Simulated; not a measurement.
ZnS: several calculations on one system

Part 1: Relaxation

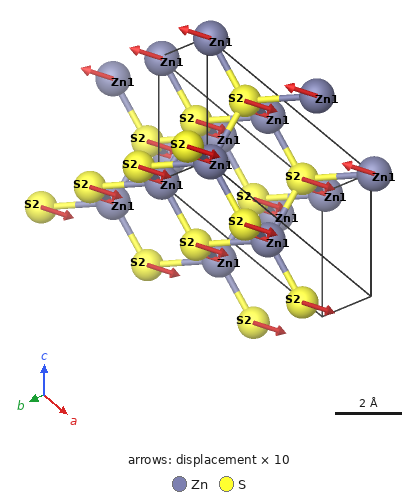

This is a relaxation of crystalline ZnS (set up in P1). The starting structure is drawn; red arrows show the displacements, magnified 10 times.

A ball-and-stick model of the larger cell on standard axes (2 times the calculation's cell), repeated 1 × 2 × 1 with one cell outlined, seen from a free direction.

Case: all atoms moved at random, sigma 0.1 Å for each component; relaxed back.

Method: DFT r2SCAN, scalar-relativistic, plane waves, PAW. Settings: plane-wave cutoff 500 eV; k-point mesh 8 × 8 × 8; occupations gaussian; smearing width 0.05 eV; no spin polarisation; atoms relaxed in a fixed cell; force threshold 0.01 eV/Å; at most 80 steps.

### What happened in the run?

After 3 accepted moves (4 points after the start) the energy has fallen by 0.151 eV per cell of the calculation. The largest force component goes from 1.3 to 0.0001 eV/Å. 1 step only repeated the SCF at the same geometry. The largest moves, 0.11 Å, are those of Zn1 and S2. Zn1 goes along [−3 0 −2]. Largest moves by element: Zn 0.11 Å, S 0.11 Å. The lattice vectors keep their values. Among the contacts that change: Zn1–S2 2.172 → 2.333 Å, Zn1–S2 (another image) 2.468 → 2.334 Å, Zn1–S2 (another image) 2.262 → 2.334 Å. Among the angles between lasting bonds that change: S2–Zn1–S2 118.5° → 109.5°, Zn1–S2–Zn1 118.5° → 109.5°, S2–Zn1–S2 101.3° → 109.5°. Within 0.06 Å the space group is Cm at the start and F-43m at the end; at a tighter tolerance small leftover displacements or strains of the cell lower it.

Part 2: Relaxation

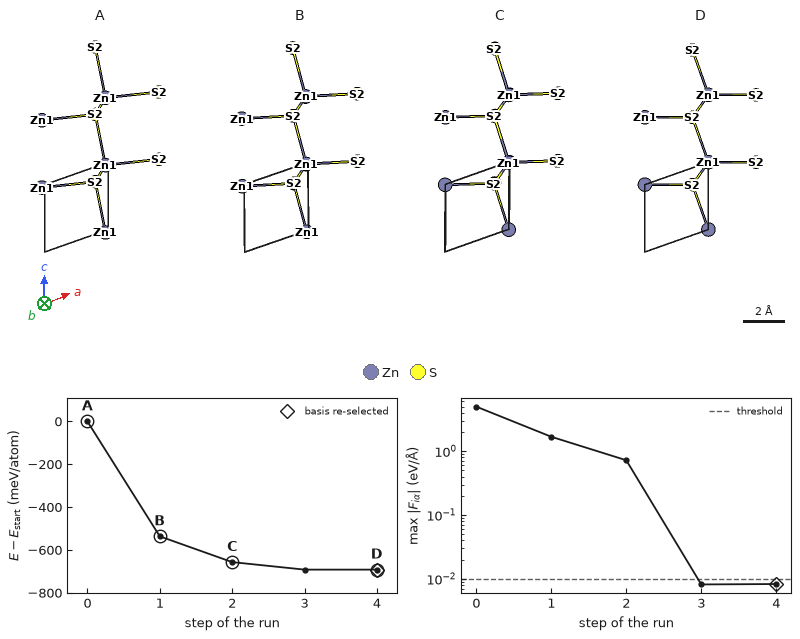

Frames of a relaxation of solid ZnS (set up in P1), marked on the history of the run. A ball-and-stick model of the cell of the calculation, reduced to other axes, repeated 1 × 1 × 2 with one cell outlined, seen along the b axis. Lengths and directions refer to the drawn axes.

Case: all S atoms moved 0.5 Å in one direction; relaxed back.

Computed with DFT r2SCAN, scalar-relativistic, plane waves, PAW. (plane-wave cutoff 500 eV; k-point mesh 8 × 8 × 8; occupations gaussian; smearing width 0.05 eV; no spin polarisation; cell and atoms relaxed; force threshold 0.01 eV/Å; at most 80 steps)

Describe the path.

Answer. The energy falls by 691 meV per atom in 3 accepted moves (4 points after the start). Largest force component: 5 eV/Å at the start, 0.0083 eV/Å at the end. Pressure: 14.49 GPa at the start and 0.00 GPa at the end. At 1 point the geometry stayed and the basis and grid were re-selected for the new cell (energy shift of less than 0.05 meV per atom at most each time). The largest moves relative to the cell, 0.25 Å, are those of Zn1 and S2. Zn1 goes along [2 0 1]. Largest moves by element: Zn 0.25 Å, S 0.25 Å. The drawn cell changes at constant volume: a 3.811 → 3.812 Å (0.0 %), b 3.811 → 3.810 Å (0.0 %), c unchanged at 3.811 Å. Near-neighbour distances that change, for instance: Zn1–S2 1.869 → 2.333 Å, Zn1–S2 (another image) 2.648 → 2.333 Å, Zn1–S2 (another image) 2.553 → 2.333 Å, Zn1–S2 (another image) 2.399 → 2.335 Å. Among the angles between lasting bonds that change: S2–Zn1–S2 126.0° → 109.4°, Zn1–S2–Zn1 126.0° → 109.4°, Zn1–S2–Zn1 94.2° → 109.5°. The space group (tolerance 0.01 Å) goes from P1 (No. 1) to F-43m (No. 216). Cost: 97 s on 2 threads of Intel(R) Xeon(R) Platinum 8259CL CPU @ 2.50GHz (Skylake/Cascade Lake), with other jobs on the host, peak memory 0.71 GiB. From step 0 to 1: Zn and S atoms move most (0.11 Å), volume +2.2 %, energy −536 meV per atom. From step 1 to 2: Zn and S atoms move most (0.07 Å), volume −2.4 %, energy −120 meV per atom. From step 2 to 4: Zn and S atoms move most (0.07 Å), volume +0.3 %, energy −35.1 meV per atom.

```csv
step,"E − E(0), meV/atom","largest force component, eV/Å","pressure, GPa","volume, Å³/atom",note
0,0.00,4.9786,14.49,19.563,
1,-536.06,1.6796,2.05,19.986,
2,-656.28,0.7202,0.95,19.507,
3,-691.35,0.0082,0.00,19.564,
4,-691.36,0.0083,0.00,19.564,"same geometry, new basis"
```

Part 3: Scan

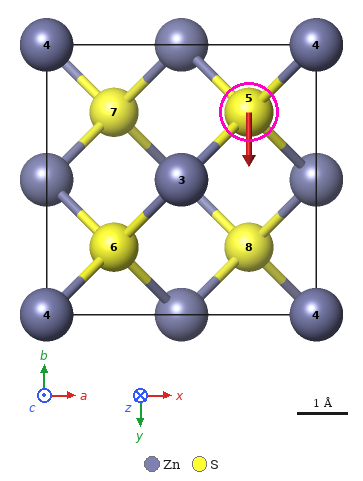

Solid ZnS (F-43m): S5 (one in each cell of 8 atoms) is moved along Cartesian [0 1 0], all else fixed. The picture shows the reference cell. The red arrows give the direction of positive displacement. The ringed atoms are those of the scanned coordinate. The picture is a ball-and-stick view of the cell of the calculation, seen along the c axis.

These are results of DFT r2SCAN, scalar-relativistic, plane waves, PAW, not measurements. Set-up: plane-wave cutoff 500 eV; k-point mesh 4 × 4 × 4; occupations gaussian; smearing width 0.05 eV; no spin polarisation. Energies (free energies at the smearing named) are counted from the cell as listed in its source, which wasn't relaxed.

```
Zn S
1.0
     5.40930    0.00000    0.00000
     0.00000   -5.40930    0.00000
     0.00000    0.00000   -5.40930
Zn S
4 4
Direct
  0.00000 0.50000 0.50000
  0.50000 0.00000 0.50000
  0.50000 0.50000 0.00000
  0.00000 0.00000 0.00000
  0.75000 0.75000 0.75000
  0.25000 0.25000 0.75000
  0.25000 0.75000 0.25000
  0.75000 0.25000 0.25000
```

Question: What energies does the calculation give (the displacement: −0.2000, −0.1333, −0.0667, 0.0000, 0.0333, 0.0667, 0.1000, 0.1333, 0.1667, 0.2000 Å)?

Answer:
```csv
displacement (Å),energy change (meV/cell)
−0.2000,181.9
−0.1333,81.1
−0.0667,20.3
0.0000,0.0
0.0333,5.1
0.0667,20.3
0.1000,45.7
0.1333,81.1
0.1667,126.6
0.2000,181.9
```

Points that are alike by symmetry were computed once.

The lowest computed point lies at the displacement 0.00 Å (0.0 meV/cell). The end points stand at 181.9 meV/cell (−0.20 Å) and 181.9 meV/cell (0.20 Å). The curvature at zero is about 9.1 eV/Å². The well is symmetric. At the highest point the shortest interatomic distance is 2.23 Å, against 2.34 Å in the reference. The distortion takes the space group from F-43m to Cmm2.

As a plot (hollow markers are points alike by symmetry):

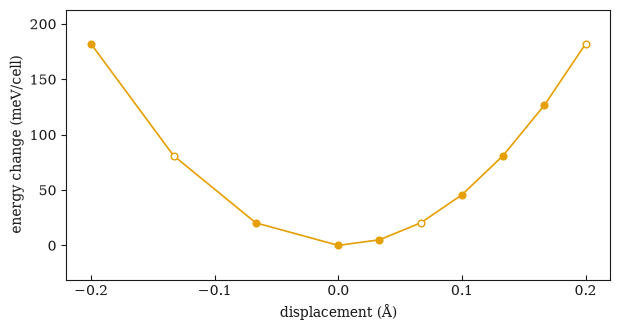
